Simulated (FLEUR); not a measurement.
# Cu3N (Pm-3m) in FLEUR: a series of runs

Runs on Cu3N. Level: PBEsol. Tasks: equation of state.

Everything below comes from runs of FLEUR MaX-R8.1 (later development tree). Logs are shortened: lines on timing, memory, paths and dates and some standing lists are left out, and cuts for length are marked.

### 1 The structure

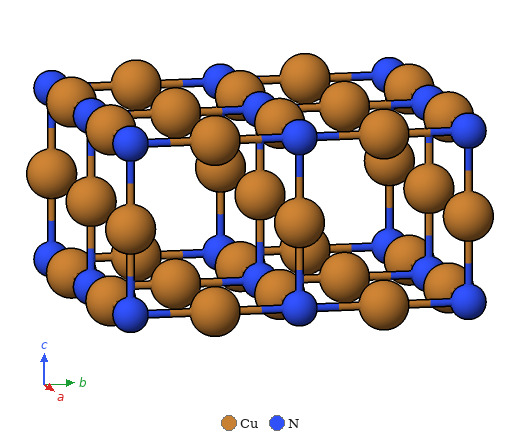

The structure, seen slightly off an axis (copper orange, nitrogen blue).

### 2 Equation of state, PBEsol, 12.97 Å³/atom (volume scaled by 0.94)

inp.xml

```xml
<?xml version="1.0" encoding="UTF-8" standalone="no"?>
<fleurInput fleurInputVersion="0.39">
   <comment>
      Cu3N                                                                                                
   </comment>
   <calculationSetup>
      <cutoffs Kmax="5.36" Gmax="16.6" GmaxXC="16.6" numbands="0"/>
      <scfLoop itmax="60" minDistance="0.00001" maxIterBroyd="15" imix="Anderson" alpha="0.05" precondParam="0.0" spinf="2.0" sdNocoIR="T"/>
      <coreElectrons ctail="T" frcor="F" kcrel="0" coretail_lmax="0"/>
      <xcFunctional name="PBEs" relativisticCorrections="F"/>
      <magnetism jspins="1"/>
      <soc l_soc="F" theta="0.0" phi="0.0" spav="F"/>
      <expertModes spex="0" secvar="F"/>
      <geometryOptimization l_f="F" forcealpha="1.0" forcemix="BFGS" epsdisp="0.00001" epsforce="0.00001"/>
      <ldaU l_linMix="F" mixParam="0.05" spinf="1.0"/>
   </calculationSetup>
   <cell>
      <bzIntegration valenceElectrons="62.0" mode="hist" fermiSmearingEnergy="0.00183747">
         <kPointListSelection listName="default-1"/>
         <!-- k-points included here -->
         <xi:include xmlns:xi="http://www.w3.org/2001/XInclude" href="kpts.xml"> </xi:include>
      </bzIntegration>
      <!-- symmetry operations included here -->
      <xi:include xmlns:xi="http://www.w3.org/2001/XInclude" href="sym.xml"> </xi:include>
      <bulkLattice scale="0.9795861087">
         <bravaisMatrix>
            <row-1>    7.1941873563521996     0.0000000000000000     0.0000000000000000</row-1>
            <row-2>    0.0000000000000000     7.1941873563521996     0.0000000000000000</row-2>
            <row-3>    0.0000000000000000     0.0000000000000000     7.1941873563521996</row-3>
         </bravaisMatrix>
      </bulkLattice>
   </cell>
   <atomSpecies>
      <species name="Copper (Cu)" element="Cu" atomicNumber="29">
         <mtSphere radius="1.83" gridPoints="625" logIncrement="0.019"/>
         <atomicCutoffs lmax="8" lnonsphr="8"/>
         <electronConfig flipSpins="F">
            <coreConfig>(1s1/2) (2s1/2) (2p1/2) (2p3/2)</coreConfig>
            <valenceConfig>(3s1/2) (3p1/2) (3p3/2) (4s1/2) (3d3/2) (3d5/2)</valenceConfig>
            <stateOccupation state="(4s1/2)" spinUp="0.500000" spinDown="0.500000"/>
         </electronConfig>
         <energyParameters s="4" p="4" d="3" f="4"/>
         <lo type="SCLO" l="0" n="3" eDeriv="0"/>
         <lo type="SCLO" l="1" n="3" eDeriv="0"/>
         <lo type="SCLO" l="1" n="3" eDeriv="1"/>
         <lo type="SCLO" l="2" n="3" eDeriv="2"/>
         <lo type="SCLO" l="3" n="4" eDeriv="2"/>
      </species>
      <species name="Nitrogen (N)" element="N" atomicNumber="7">
         <mtSphere radius="1.4" gridPoints="477" logIncrement="0.022"/>
         <atomicCutoffs lmax="8" lnonsphr="8"/>
         <electronConfig flipSpins="F">
            <coreConfig>(1s1/2)</coreConfig>
            <valenceConfig>(2s1/2) (2p1/2) (2p3/2)</valenceConfig>
            <stateOccupation state="(2p1/2)" spinUp="0.500000" spinDown="0.500000"/>
            <stateOccupation state="(2p3/2)" spinUp="1.000000" spinDown="1.000000"/>
         </electronConfig>
         <energyParameters s="2" p="2" d="3" f="4"/>
         <lo type="SCLO" l="0" n="2" eDeriv="2"/>
         <lo type="SCLO" l="1" n="2" eDeriv="2"/>
         <lo type="SCLO" l="2" n="3" eDeriv="2"/>
      </species>
   </atomSpecies>
   <atomGroups>
      <atomGroup species="Copper (Cu)">
         <relPos label="                   1">.0000000000 .0000000000 1.000/2.000</relPos>
         <relPos label="                   2">.0000000000 1.000/2.000 .0000000000</relPos>
         <relPos label="                   3">1.000/2.000 .0000000000 .0000000000</relPos>
         <force calculate="T" relaxXYZ="TTT"/>
      </atomGroup>
      <atomGroup species="Nitrogen (N)">
         <relPos label="                   4">.0000000000 .0000000000 .0000000000</relPos>
         <force calculate="T" relaxXYZ="TTT"/>
      </atomGroup>
   </atomGroups>
   <output dos="F" band="F" slice="F">
      <checks vchk="F" cdinf="F"/>
      <bandDOS minEnergy="-.5*Htr" maxEnergy="0.5*Htr" sigma="0.015" storeEVData="T"/>
      <vacuumDOS vacdos="F" integ="F" star="F" nstars="0" locx1="0.0" locy1="0.0" locx2="0.0" locy2="0.0" nstm="0" tworkf="0.0"/>
      <unfoldingBand unfoldBand="F" supercellX="1" supercellY="1" supercellZ="1"/>
      <plotting iplot="0" polar="F">
         <plot TwoD="T" vec1="  1.0  0.0  0.0" vec2="  0.0  1.0  0.0" vec3="  0.0  0.0  1.0" zero="  0.0  0.0  0.0" file="plot"/>
      </plotting>
      <chargeDensitySlicing numkpt="0" minEigenval="0.0" maxEigenval="0.0" nnne="0" pallst="F"/>
      <specialOutput eonly="F"/>
      <moessbauerParams electricFieldGradient="T" isomerShift="T" coreHyperfine="T" valenceHyperfine="T"/>
      <magneticCircularDichroism mcd="F" energyLo="-10.0" energyUp="0.0"/>
   </output>
  <!-- We include the file relax.xml here to enable relaxations (see documentation) -->
  <xi:include xmlns:xi="http://www.w3.org/2001/XInclude" href="relax.xml"> <xi:fallback/> </xi:include>
</fleurInput>
```

Potentials or basis: all-electron, FLAPW.

Run with:

```sh
$ inpgen -f crystal.txt -profile fastHighL
$ # inp.xml edited to the form shown
$ mpirun -n 4 fleur_MPI -pe_per_kpt 1
```

The program printed:

```text
Welcome to FLEUR        (www.flapw.de)
      MaX-Release 8.1          (www.max-centre.eu)

 ========== k-point set info ==========
 Selected k-point list: default-1
 k-point list type: mesh
 7 x 7 x 7
 Number of k points: 20

 ------------Calculation Setup---------------------------
 Number of MPI-tasks      :            4
 Number of PE/node        :            4
 Number of OMP-threads    :            1
 Using exactly            1  PE per kpt
 k-points in parallel     :            4
 pe's per k-point         :            1
 Using exactly            1  PE per kpt
 Using exactly            1  PE per kpt
 No of k-point loops      :            5
 Using exactly            1  PE per kpt
 Eigenvalue solver        :       lapack
 Number of basis functions:         1068
 Approximate size of matrices (H+S) per k-point:         0.017 GB
 --------------------------------------------------------
 Iteration:     1   Distance:      39.47722555 me/bohr^3
 Iteration:     2   Distance:      29.00590024 me/bohr^3
 Iteration:     3   Distance:      11.72597815 me/bohr^3
 Iteration:     4   Distance:       9.37674862 me/bohr^3
 Iteration:     5   Distance:       6.62820395 me/bohr^3
 Iteration:     6   Distance:       1.10690612 me/bohr^3
 Iteration:     7   Distance:       1.29438762 me/bohr^3
 Iteration:     8   Distance:       0.11012606 me/bohr^3
 Iteration:     9   Distance:       0.08308701 me/bohr^3
 Iteration:    10   Distance:       0.01965043 me/bohr^3
 Iteration:    11   Distance:       0.02071299 me/bohr^3
 Iteration:    12   Distance:       0.00107398 me/bohr^3
 Iteration:    13   Distance:       0.00306728 me/bohr^3
 Iteration:    14   Distance:       0.00009075 me/bohr^3
 Iteration:    15   Distance:       0.00029947 me/bohr^3
 Iteration:    16   Distance:       0.00022025 me/bohr^3
 Iteration:    17   Distance:       0.00007444 me/bohr^3
 Iteration:    18   Distance:       0.00001062 me/bohr^3
 Iteration:    19   Distance:       0.00000575 me/bohr^3

 ********************************************************************
 Run finished successfully
 Stop message:
   all done
 ********************************************************************
```

Wall time 36 s (4 MPI ranks of Intel Xeon 6975P-C (Granite Rapids), shared host).

Results:

| Item | Value |
| --- | --- |
| Free energy | -136481.4867 eV |
| Band gap on the k mesh | 0.84 eV, indirect (least direct gap 1.21 eV) |
| Valence electrons inside the program's atomic spheres | Cu 16.98; N 3.32 (radii Cu 1.83, N 1.4 bohr) |

Caveat: an odd mesh through Γ misses points on the zone boundary, where band edges often lie.

### 3 Equation of state, PBEsol, 13.24 Å³/atom (volume scaled by 0.96)

Edit inp.xml of step 2 so:

```diff
@@ -24,3 +24,3 @@
       <xi:include xmlns:xi="http://www.w3.org/2001/XInclude" href="sym.xml"> </xi:include>
-      <bulkLattice scale="0.9795861087">
+      <bulkLattice scale="0.9864848297">
          <bravaisMatrix>
```

Potentials or basis: all-electron, FLAPW.

Run with:

```sh
$ inpgen -f crystal.txt -profile fastHighL
$ # inp.xml edited to the form shown
$ mpirun -n 4 fleur_MPI -pe_per_kpt 1
```

Run time: 33 s. Hardware: 4 MPI ranks of Intel Xeon 6975P-C (Granite Rapids), shared host.

The run converged. Its results:

- Free energy: -136481.5034 eV
- Band gap on the k mesh: 0.88 eV, indirect (least direct gap 1.24 eV)
- Valence electrons inside the program's atomic spheres: Cu 16.97; N 3.31 (radii Cu 1.83, N 1.4 bohr)

Caveat: an odd mesh through Γ misses points on the zone boundary, where band edges often lie.

### 4 Equation of state, PBEsol, 13.52 Å³/atom (volume scaled by 0.98)

Edit inp.xml of step 3 so:

```diff
@@ -24,3 +24,3 @@
       <xi:include xmlns:xi="http://www.w3.org/2001/XInclude" href="sym.xml"> </xi:include>
-      <bulkLattice scale="0.9864848297">
+      <bulkLattice scale="0.9932883884">
          <bravaisMatrix>
```

Run with:

```sh
$ inpgen -f crystal.txt -profile fastHighL
$ # inp.xml edited to the form shown
$ mpirun -n 4 fleur_MPI -pe_per_kpt 1
```

Wall time 36 s (4 MPI ranks of Intel Xeon 6975P-C (Granite Rapids), shared host).

The run converged. Its results:

```yaml
Free_energy: -136481.4999 eV
Band_gap_on_the_k_mesh: 0.91 eV, indirect (least direct gap 1.28 eV)
Valence_electrons_inside_the_program's_atomic_spheres: Cu 16.96; N 3.29 (radii Cu 1.83, N 1.4 bohr)
```

Caveat: an odd mesh through Γ misses points on the zone boundary, where band edges often lie.

### 5 Equation of state, PBEsol, 13.79 Å³/atom

Edit inp.xml of step 4 so:

```diff
@@ -24,3 +24,3 @@
       <xi:include xmlns:xi="http://www.w3.org/2001/XInclude" href="sym.xml"> </xi:include>
-      <bulkLattice scale="0.9932883884">
+      <bulkLattice scale="1.0000000000">
          <bravaisMatrix>
```

Run with:

```sh
$ inpgen -f crystal.txt -profile fastHighL
$ # inp.xml edited to the form shown
$ mpirun -n 4 fleur_MPI -pe_per_kpt 1
```

Run time: 37 s. Hardware: 4 MPI ranks of Intel Xeon 6975P-C (Granite Rapids), shared host.

Results (log left out):

- Free energy: -136481.4790 eV
- Band gap on the k mesh: 0.94 eV, indirect (least direct gap 1.31 eV)
- Valence electrons inside the program's atomic spheres: Cu 16.95; N 3.28 (radii Cu 1.83, N 1.4 bohr)

Caveat: an odd mesh through Γ misses points on the zone boundary, where band edges often lie.

### 6 Equation of state, PBEsol, 14.07 Å³/atom (volume scaled by 1.02)

Edit inp.xml of step 5 so:

```diff
@@ -24,3 +24,3 @@
       <xi:include xmlns:xi="http://www.w3.org/2001/XInclude" href="sym.xml"> </xi:include>
-      <bulkLattice scale="1.0000000000">
+      <bulkLattice scale="1.0066227096">
          <bravaisMatrix>
```

Potentials or basis: all-electron, FLAPW.

Run with:

```sh
$ inpgen -f crystal.txt -profile fastHighL
$ # inp.xml edited to the form shown
$ mpirun -n 4 fleur_MPI -pe_per_kpt 1
```

Wall time 43 s (4 MPI ranks of Intel Xeon 6975P-C (Granite Rapids), shared host).

The run converged. Its results:

* Free energy: -136481.4423 eV
* Band gap on the k mesh: 0.97 eV, indirect (least direct gap 1.35 eV)
* Valence electrons inside the program's atomic spheres: Cu 16.95; N 3.26 (radii Cu 1.83, N 1.4 bohr)

Caveat: an odd mesh through Γ misses points on the zone boundary, where band edges often lie.

### 7 Equation of state, PBEsol, 14.35 Å³/atom (volume scaled by 1.04)

Edit inp.xml of step 6 so:

```diff
@@ -24,3 +24,3 @@
       <xi:include xmlns:xi="http://www.w3.org/2001/XInclude" href="sym.xml"> </xi:include>
-      <bulkLattice scale="1.0066227096">
+      <bulkLattice scale="1.0131594038">
          <bravaisMatrix>
```

Run with:

```sh
$ inpgen -f crystal.txt -profile fastHighL
$ # inp.xml edited to the form shown
$ mpirun -n 4 fleur_MPI -pe_per_kpt 1
```

Wall time 40 s (4 MPI ranks of Intel Xeon 6975P-C (Granite Rapids), shared host).

Results (log left out):

* Free energy: -136481.3918 eV
* Band gap on the k mesh: 1.00 eV, indirect (least direct gap 1.38 eV)
* Valence electrons inside the program's atomic spheres: Cu 16.94; N 3.25 (radii Cu 1.83, N 1.4 bohr)

Caveat: an odd mesh through Γ misses points on the zone boundary, where band edges often lie.

### 8 Equation of state, PBEsol, 14.62 Å³/atom (volume scaled by 1.06)

Edit inp.xml of step 7 so:

```diff
@@ -24,3 +24,3 @@
       <xi:include xmlns:xi="http://www.w3.org/2001/XInclude" href="sym.xml"> </xi:include>
-      <bulkLattice scale="1.0131594038">
+      <bulkLattice scale="1.0196128224">
          <bravaisMatrix>
```

Run with:

```sh
$ inpgen -f crystal.txt -profile fastHighL
$ # inp.xml edited to the form shown
$ mpirun -n 4 fleur_MPI -pe_per_kpt 1
```

Wall time 42 s (4 MPI ranks of Intel Xeon 6975P-C (Granite Rapids), shared host).

The run converged. Its results:

| Quantity | Value |
| --- | --- |
| Free energy | -136481.3280 eV |
| Band gap on the k mesh | 1.03 eV, indirect (least direct gap 1.41 eV) |
| Valence electrons inside the program's atomic spheres | Cu 16.93; N 3.23 (radii Cu 1.83, N 1.4 bohr) |

Caveat: an odd mesh through Γ misses points on the zone boundary, where band edges often lie.

### 9 Equation of state, PBEsol

Potentials or basis: all-electron, FLAPW.

This step only gathers the single runs of the series.

What came out:

```yaml
Equilibrium_volume: 13.33 Å³/atom
Bulk_modulus: 133 GPa
Pressure_derivative_of_the_bulk_modulus: 4.3
```

Energy against volume, from the lowest point:
```
volume (Å³/atom)  energy (meV/atom)
          12.966               4.17
          13.242               0.00
          13.518               0.88
          13.794               6.10
          14.070              15.27
          14.346              27.90
          14.622              43.85
```

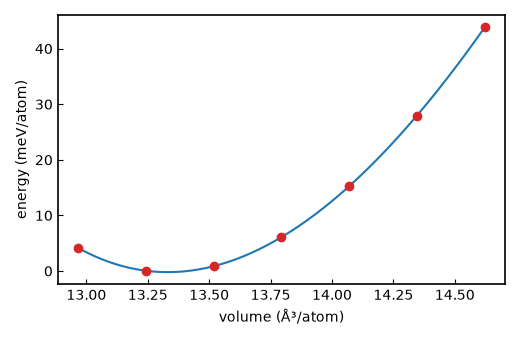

The points and the Birch-Murnaghan fit.

Caveat: the run has no spin polarisation, which matters if the crystal is magnetic. Zero-point motion and thermal expansion aren't in these numbers.
